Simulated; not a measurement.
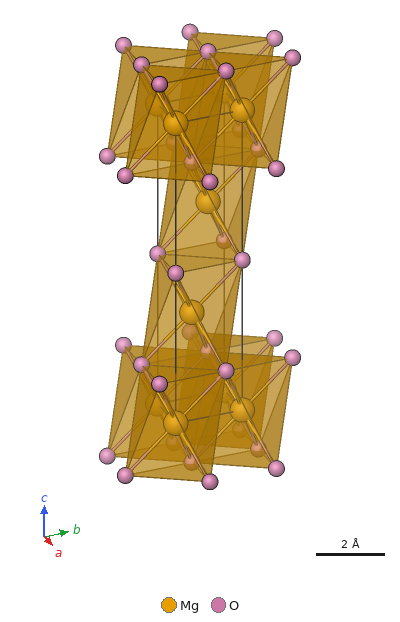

Fig. 1: The structure (polyhedral view of the cell 3 times as large as that of the calculation, set on its symmetry axes, seen slightly off an axis; polyhedra are completed across the faces of the cell). An atom can appear more than once, as a periodic image.

## MgO: single-point calculation

The run: single-point calculation of MgO (R-3m, 2 atoms in the cell). Method and program: DFT PBEsol, scalar-relativistic, plane waves, PAW, no spin polarisation.

The structure derives from an entry of the Crystallography Open Database. It belongs to a series of runs on one base structure; here: ratio of the length along [111] to the lengths across it x 1.41, volume and fractional coordinates fixed.

**Input**
```yaml
crystal:
  lattice:
    - [0.5136167986, 2.3927026471, 2.3927026471]
    - [2.3927026471, 0.5136167986, 2.3927026471]
    - [2.3927026471, 2.3927026471, 0.5136167986]
  atoms:
    - { symbol: Mg, position: [0.0, 0.0, 0.0] }
    - { symbol: O, position: [0.5, 0.5, 0.5] }
basis:
  ecutwfc: 420
kpoints:
  mp_grid: { grid: [10, 10, 10] }
hamiltonian:
  xc: pbesol
scf:
  occupations: { method: gaussian, width: 0.05 }
output:
  forces: true
  stress: true
  eigenvalues: true
  write_density: true
  write_potential: true
  elf: true
  volumetric_format: npy
```

Hardware: 1 thread of Arm Neoverse V1, 24 GiB of memory available, shared host.

Launched with:
```bash
dft run input.yaml --threads 1 --pin off --max-ram 2560MiB --backend cpu --events-out ev --progress --plain --runs-dir out
```

**Log**
```
Engine: dft, aarch64-unknown-linux-gnu
Pseudopotentials: kind: paw
Pseudopotential: Mg, paw, valence charge 10, recommended cutoff 420 eV (normal), Mg.paw
Pseudopotential: O, paw, valence charge 6, recommended cutoff 420 eV (normal), O.paw
Functional definition: PBEsol
  exchange = pbesol_x
  correlation = pbesol_c
Crystal: 2 atoms, lattice volume = 18.711 Å³
Basis set: ecut = 420 eV, 395 PW (Γ), exchange–correlation on 48×48×48 points (8 copies of the dense FFT grid, shifted against one another)
Bands: 12, of which v1, the nominal top of the filled ones, is band 8 counted from 1 (7 counted from 0)
Symmetry: 12 space group operations
Space group: R-3m (ITA 166), of the structure as read, at distance tolerance 2.7e-5 Å
k-points: 116 of 1000
Non-local potential: Mg, projectors of the file, l = 0: 3, l = 1: 2, l = 2: 1
Non-local potential: O, projectors of the file, l = 0: 2, l = 1: 2, l = 2: 1
PAW form: soft (Blöchl's): semilocal exchange-correlation on the pseudo side does not see the compensation charge
PAW frozen core: Mg, regenerated for the run's functional, and the local potential with it (the file was generated under x = pbe(κ = 0.804, μ = 0.2195149727645171), c = pbe(β = 0.06672455060314922))
PAW frozen core: O, regenerated for the run's functional, and the local potential with it (the file was generated under x = pbe(κ = 0.804, μ = 0.2195149727645171), c = pbe(β = 0.06672455060314922))
PAW one-centre angular grid: Mg, 110 points (default); XC on 64 Gauss nodes
PAW one-centre angular grid: O, 110 points (default); XC on 64 Gauss nodes
Initial density: superposition of atomic densities (neutral atoms: chi_scale 0, normalization atom), corrected by the library's trained network
Initial wavefunctions: pseudopotential atomic-orbital guess
Functional: x = pbesol(κ = 0.804, μ = 0.12345679012345678), c = pbesol(β = 0.046)
SCF iter   1: F=—  HF=-2474.153956 eV  |F-HF|=—  |Δ(HF+E_count)|=         —  Δρ=1.62e-2  dr2=4.08e-2  ethr=1.77e-3  ⟨swp⟩=5.5  Hψ=8194  notcnv=0
preconditioner: auto → none  [insulator: Δε(μ)=0.192 eV  Ē_g=17.336 eV  σ=0.050 eV  W_gap=0.99  n_scr=2 (ndim 8)  ℏωp=24.3 eV  f_vac=0.000  D(μ)=0.00/eV (n_scr^D=0)  ε∞_Penn≈3.0]
SCF iter   2: F=—  HF=-2474.143317 eV  |F-HF|=—  |Δ(HF+E_count)|=   1.06e-2  Δρ=4.81e-3  dr2=4.24e-3  ethr=2.55e-4  ⟨swp⟩=2.0  Hψ=2758  notcnv=0
SCF iter   3: F=—  HF=-2474.142203 eV  |F-HF|=—  |Δ(HF+E_count)|=   1.11e-3  Δρ=7.49e-4  dr2=5.35e-5  ethr=2.65e-5  ⟨swp⟩=2.1  Hψ=1920  notcnv=0
SCF iter   4: F=—  HF=-2474.142202 eV  |F-HF|=—  |Δ(HF+E_count)|=   1.52e-6  Δρ=7.83e-5  dr2=4.00e-7  ethr=3.34e-7  ⟨swp⟩=2.5  Hψ=2143  notcnv=0
iter 5 did not close the SCF: its close was put off for the readings that it lacked (scf_convergence_deferred on its scf_iter line)
SCF iter   5: F=-2474.142201 eV  HF=-2474.142201 eV  |F-HF|=5.45e-9  |Δ(HF+E_count)|=   2.71e-7  Δρ=1.08e-5  dr2=1.15e-8  ethr=2.50e-9  ⟨swp⟩=2.2  Hψ=2038  notcnv=0
SCF iter   6: F=-2474.142201 eV  HF=-2474.142201 eV  |F-HF|=3.87e-11  |Δ(HF+E_count)|=   9.24e-9  Δρ=2.30e-6  dr2=4.67e-10  ethr=7.18e-11  ⟨swp⟩=5.3  Hψ=7471  notcnv=0
SCF 1 converged in 6 iterations: F = -2474.142201 eV  dr2 = 4.67e-10
  greatest PAW one-centre occupation: 1.000 electrons in one spin orbital (limit 2), on the Mg atom at site 0 (counted from 0), in its partial waves of l = 0
SCF converged after 6 iterations
Free energy (F): -2474.142201 eV
Harris-Foulkes:  -2474.142201 eV  (|F-HF|=3.87e-11)
Internal energy: -2474.142201 eV  (E = F + TS)
E sigma→0 (E₀):  -2474.142201 eV
Fermi energy:    10.036678 eV
--- Per-component energies (eV) ---
  E_band       = -292.914733
  E_kinetic    = 254.215927
  E_local      = -1585.475878  (includes V_loc(G=0)·N_el)
  E_nonlocal   = 144.016701
  E_hartree    = 544.511777
  E_xc         = -103.610612
  E_vxc        = -133.495150  (∫ρ·V_xc dr)
  E_paw        = -432.951756  (= ΣΔE_a)
  E_vpaw       = -61.201963  (= ΣTr[D̂ρ^β])
  E_aug_tail   = 0.002455  (compensation charges beyond the density's cutoff)
  E_ewald      = -1294.944967
  E_core_change = 0.094150  (= ΣΔE_core)
  E_smearing   = -0.000000  (= −TS)
  E_closure    = 0.000000  (closes the sum)
  Σ components = -2474.142201   (vs F -2474.142201, Δ=0.00e0)
--- Forces (eV/Å), atoms counted from 1 ---
  atom   1  Mg    -0.00000000    -0.00000000    -0.00000000
  atom   2  O     -0.00000000    -0.00000000    -0.00000000
  max |Σ_I F_I| component: 5.05e-29 eV/Å
--- Stress (GPa, compression-positive) ---
        4.738243     -47.058233     -47.058233
      -47.058233       4.738243     -47.058233
      -47.058233     -47.058233       4.738243
  P = ⅓ Tr σ = 4.7382 GPa (47.382 kbar)
--- Band table (eV; the first three rows and the last of 116) ---
  k-point 0: bands = ["-64.5887", "-31.5207", "-31.5207", "-31.3774", "-8.7510", "6.2894", "9.8337", "9.8337", "10.2351", "21.8687", "25.2643", "27.0073"]
  k-point 1: bands = ["-64.5863", "-31.5384", "-31.5245", "-31.3753", "-8.6028", "6.2634", "8.8781", "9.7269", "11.0325", "22.2615", "23.6472", "26.9175"]
  k-point 2: bands = ["-64.5799", "-31.5845", "-31.5345", "-31.3699", "-8.1916", "6.1847", "7.5255", "9.4577", "12.0588", "21.2128", "23.6224", "26.5331"]
  k-point 115: bands = ["-64.5874", "-31.5211", "-31.5211", "-31.4058", "-8.0719", "2.2673", "9.6300", "9.6300", "16.3791", "18.6369", "29.7172", "29.7172"]
```

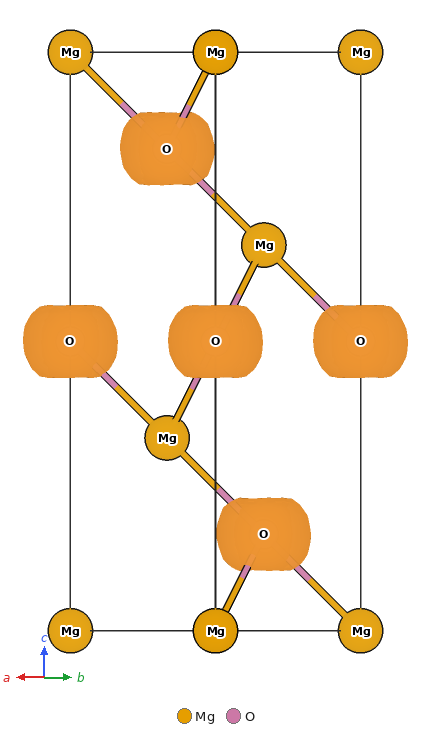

Fig. 2: Isosurface of the ELF at 0.8 (orange), seen along [110]. Core shells and regions of very low density are left out. Sticks mark near contacts. The outline is the cell set on symmetry axes. Profiles from the grid: Mg–O (2.17 Å): the ELF is about 0.35 at the midpoint. The plotted fields are those of the smooth pseudo-waves, so they aren't physical inside the PAW spheres.

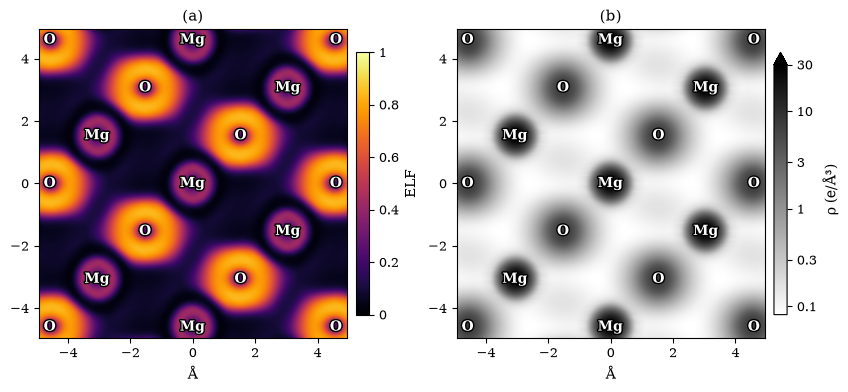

Fig. 3: (a) ELF; (b) valence pseudo-density on the (110) plane of the conventional cell. Mg–O (2.17 Å): ρ is about 0.31 e/Å³ halfway; the ELF is about 0.35 at the midpoint. Away from the nuclei the density in this plane falls to 0.08 e/Å³ at its lowest.

**Summary**

```json
{"quantity": "outcome", "value": "converged"}
{"quantity": "space group (tolerance 0.01 Å)", "value": "R-3m (166)"}
{"quantity": "electrons treated", "value": "16"}
{"quantity": "free energy", "value": "−2474.1422 eV"}
{"quantity": "Fermi energy", "value": "10.037 eV"}
{"quantity": "gap on the k-point mesh", "value": "0.40 eV"}
{"quantity": "pressure", "value": "4.74 GPa"}
{"quantity": "largest force (length of the vector)", "value": "under 0.001 eV/Å"}
{"quantity": "wall time", "value": "2.5 s"}
{"quantity": "peak memory", "value": "0.27 GiB"}
```
